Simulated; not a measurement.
## Electronic structure of Sr$_{2}$ZnMoO$_{6}$ in real space

Input file:

```
crystal:
  lattice:
    - [0.0, 4.0021320079, 4.0021320079]
    - [4.0021320079, 0.0, 4.0021320079]
    - [4.0021320079, 4.0021320079, 0.0]
  atoms:
    - { symbol: Sr, position: [0.25, 0.25, 0.25] }
    - { symbol: Sr, position: [0.75, 0.75, 0.75] }
    - { symbol: Zn, position: [0.5, 0.5, 0.5] }
    - { symbol: Mo, position: [0.0, 0.0, 0.0] }
    - { symbol: O, position: [0.7600918433, 0.2399081567, 0.2399081567] }
    - { symbol: O, position: [0.2399081567, 0.7600918433, 0.2399081567] }
    - { symbol: O, position: [0.2399081567, 0.7600918433, 0.7600918433] }
    - { symbol: O, position: [0.7600918433, 0.2399081567, 0.7600918433] }
    - { symbol: O, position: [0.2399081567, 0.2399081567, 0.7600918433] }
    - { symbol: O, position: [0.7600918433, 0.7600918433, 0.2399081567] }
basis:
  ecutwfc: 420
kpoints:
  mp_grid: { grid: [6, 6, 6] }
hamiltonian:
  xc: pbe
scf:
  occupations: { method: gaussian, width: 0.02 }
output:
  forces: true
  stress: true
  eigenvalues: true
  write_density: true
  write_potential: true
  elf: true
  volumetric_format: npy
relax:
  adjacent_minimum: "off"
  f_tol: 0.01
  max_steps: 80
  cell: { stress_tol: 0.05 }
```

Launched as:

```sh
dft run input.yaml --threads 1 --pin off --max-ram 2560MiB --backend cpu --events-out ev --progress --plain --runs-dir out
```

Below, planes, directions and counts refer to the conventional cell (a = 8.01 Å, b = 8.01 Å, c = 8.01 Å, α = 90.00°, β = 90.00°, γ = 90.00°).

Space group Fm-3m; started from the database_225 prototype, which need not be the ambient phase; computed without spin polarisation.

The calculation used DFT PBE, scalar-relativistic, plane waves, PAW.

In a PAW calculation such maps are meaningful between the atoms, not at the nuclei.

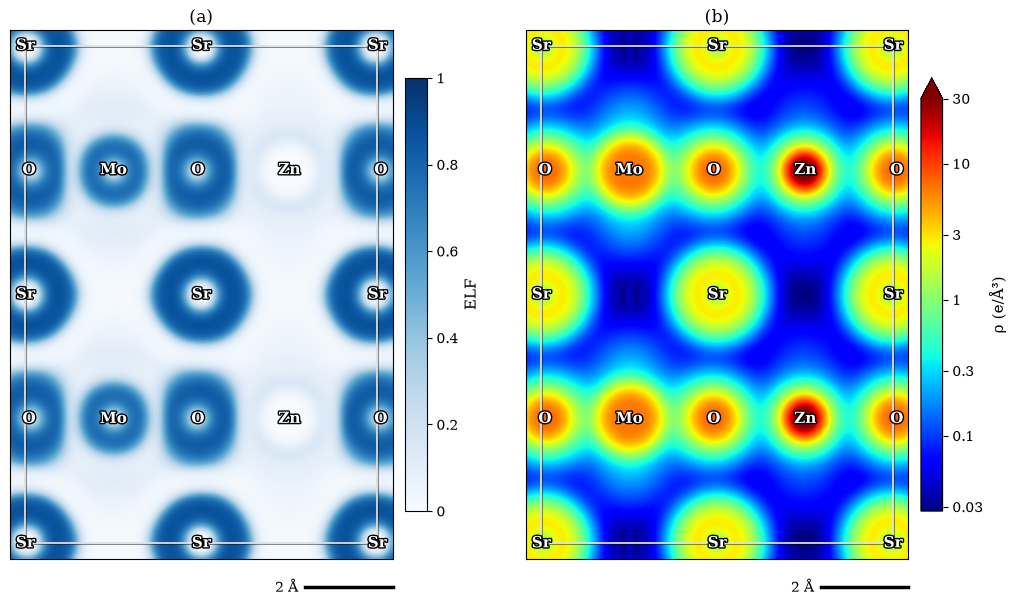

Figure 1. (a) electron localisation function; (b) valence charge density (pseudo) on the (011) plane of the conventional cell.

Question: Interpret the plot.

Answer:
- Atoms in the plane: Sr, Zn, Mo and O.
- Mo–O (1.92 Å): ρ at the midpoint is about 1.1 e/Å³; the ELF peaks at about 0.80 in the valence shell of O, 0.6 Å from its nucleus, and drops to about 0.25 between the two atoms (no localised pair shows between them).
- Zn–O (2.08 Å): the density is about 0.45 e/Å³ at the midpoint; the ELF peaks at about 0.80 in the valence shell of O, 0.6 Å from its nucleus, and is about 0.15 at the midpoint (no localised pair shows between them).
- Sr–O (2.83 Å): ρ at the midpoint is about 0.12 e/Å³; the ELF is about 0.05 at the midpoint: a largely ionic contact.
- Between the atoms the lowest density in this plane is 0.03 e/Å³.
- The features right at Sr and Mo lie inside the PAW spheres, where the map follows smoothed inner orbitals and isn't to be read closely.

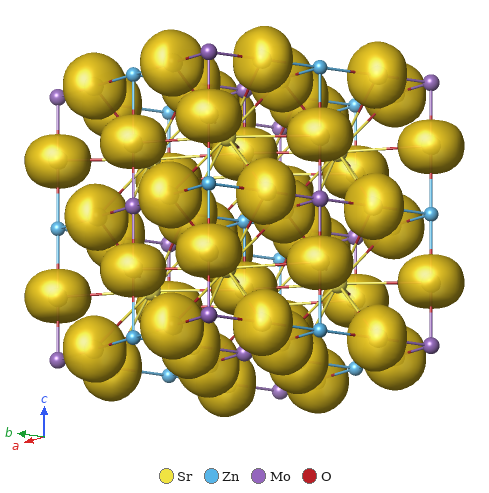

Figure 2. Isosurface of the electron localisation function at 0.6 (yellow), seen at an oblique angle. Core shells and regions of very low density are left out. Sticks mark near contacts.

Question: What do the ELF domains correspond to?

Answer: The surface consists of 24 regions wrapped around O (the valence shell of each), counted in one cell of 40 atoms. Regions shared between cells count once.

Question: Does the calculation give a band gap?

Answer: It is gapped, with a Kohn–Sham gap of 2.1 eV on the k-point mesh (the band edges may lie off the mesh, which would make the gap smaller).

Timing: the PBE cell relaxation behind this (10 atoms in its input) took 16 s on one thread of Intel Xeon Platinum 8488C (Sapphire Rapids), with a peak memory of 0.53 GiB. The host was shared with other jobs. The program was a development build.
